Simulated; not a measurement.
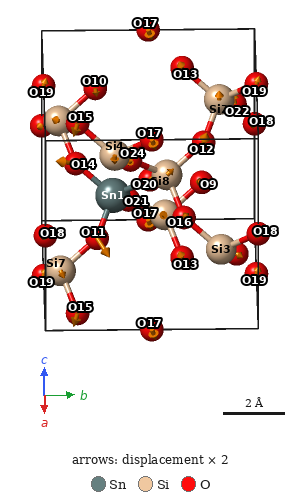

This is a relaxation of a defect cell of composition Si₇SnO₁₆. The starting structure is drawn; orange arrows show the displacements, 2 times their true length.

Style: ball-and-stick. Shown: the cell of the calculation (origin shifted), from a free direction.

Computed with DFT PBEsol, scalar-relativistic, plane waves, PAW.

Input
```yaml
crystal:
  lattice:
    - [4.981749744, 4.981749744, 0.0]
    - [4.981749744, -4.981749744, 0.0]
    - [0.0, 0.0, -7.3354252818]
  atoms:
    - { symbol: Sn, position: [0.5, 0.0, 0.5] }
    - { symbol: Si, position: [0.5, 0.5, 0.0] }
    - { symbol: Si, position: [0.0, 0.5, 0.5] }
    - { symbol: Si, position: [0.0, 0.0, 0.0] }
    - { symbol: Si, position: [0.25, 0.25, 0.25] }
    - { symbol: Si, position: [0.25, 0.75, 0.75] }
    - { symbol: Si, position: [0.75, 0.75, 0.25] }
    - { symbol: Si, position: [0.75, 0.25, 0.75] }
    - { symbol: O, position: [0.1732143199, 0.4232143199, 0.375] }
    - { symbol: O, position: [0.1732143199, 0.9232143199, 0.875] }
    - { symbol: O, position: [0.6732143199, 0.9232143199, 0.375] }
    - { symbol: O, position: [0.6732143199, 0.4232143199, 0.875] }
    - { symbol: O, position: [0.4232143199, 0.3267856801, 0.125] }
    - { symbol: O, position: [0.4232143199, 0.8267856801, 0.625] }
    - { symbol: O, position: [0.9232143199, 0.8267856801, 0.125] }
    - { symbol: O, position: [0.9232143199, 0.3267856801, 0.625] }
    - { symbol: O, position: [0.0767856801, 0.1732143199, 0.125] }
    - { symbol: O, position: [0.0767856801, 0.6732143199, 0.625] }
    - { symbol: O, position: [0.5767856801, 0.6732143199, 0.125] }
    - { symbol: O, position: [0.5767856801, 0.1732143199, 0.625] }
    - { symbol: O, position: [0.3267856801, 0.0767856801, 0.375] }
    - { symbol: O, position: [0.3267856801, 0.5767856801, 0.875] }
    - { symbol: O, position: [0.8267856801, 0.5767856801, 0.375] }
    - { symbol: O, position: [0.8267856801, 0.0767856801, 0.875] }
  host:
    lattice:
      - [-2.490874872, 2.490874872, 3.6677126409]
      - [2.490874872, -2.490874872, 3.6677126409]
      - [2.490874872, 2.490874872, -3.6677126409]
    atoms:
      - { symbol: Si, position: [0.0, 0.0, 0.0] }
      - { symbol: Si, position: [0.75, 0.25, 0.5] }
      - { symbol: O, position: [0.375, 0.2214286398, 0.3464286398] }
      - { symbol: O, position: [0.9714286398, 0.625, 0.8464286398] }
      - { symbol: O, position: [0.7785713602, 0.125, 0.1535713602] }
      - { symbol: O, position: [0.875, 0.0285713602, 0.6535713602] }
basis:
  ecutwfc: 420
  xc_grid: 2
kpoints:
  mp_grid: { grid: [2, 2, 2], shift: [0.5, 0.5, 0.5] }
hamiltonian:
  xc: pbesol
scf:
  occupations: { method: gaussian, width: 0.02 }
output:
  forces: true
  stress: false
  eigenvalues: true
  charged_corrections: { defect_position: [0.5, 0.0, 0.5] }
  write_density: true
  write_potential: true
  elf: true
  volumetric_format: npy
relax:
  adjacent_minimum: "off"
  f_tol: 0.03
  max_steps: 40
```

Launched with:
```bash
dft run input.yaml --threads 8 --pin off --max-ram 16384MiB --backend cpu --events-out ev --progress --plain --runs-dir out
```

Question: Which element moves most?

Answer: Oxygen: up to 0.43 Å, against 0.18 Å for silicon.

Question: What did the optimiser do to the structure, and how much energy did it gain?

Answer: The energy falls by 8.562 eV per cell of the calculation in 5 geometry steps. Largest force component: 14 eV/Å at the start, 0.0084 eV/Å at the end. The largest moves, 0.43 Å, are those of O11, O14, O20 and O21. O20 goes along [−1 2 1]. Largest moves by element: O 0.43 Å, Si 0.18 Å. Sn stays in place. The lattice vectors keep their values. Near-neighbour distances that change, for instance: Sn1–O11 1.619 → 1.931 Å, Si3–O16 1.619 → 1.611 Å, Si2–O12 1.619 → 1.626 Å. Among the angles between lasting bonds that change: Sn1–O21–Si5 145.5° → 126.5°, Si4–O15–Si7 145.5° → 139.6°, O15–Si4–O17 111.0° → 116.0°. The run took 7.9 s on 8 threads of Arm Neoverse V2, on a shared host, peak memory 0.53 GiB.

Limits of the set-up: the periodic images lie only 7.0 Å apart, so the values are limited by the cell's size.
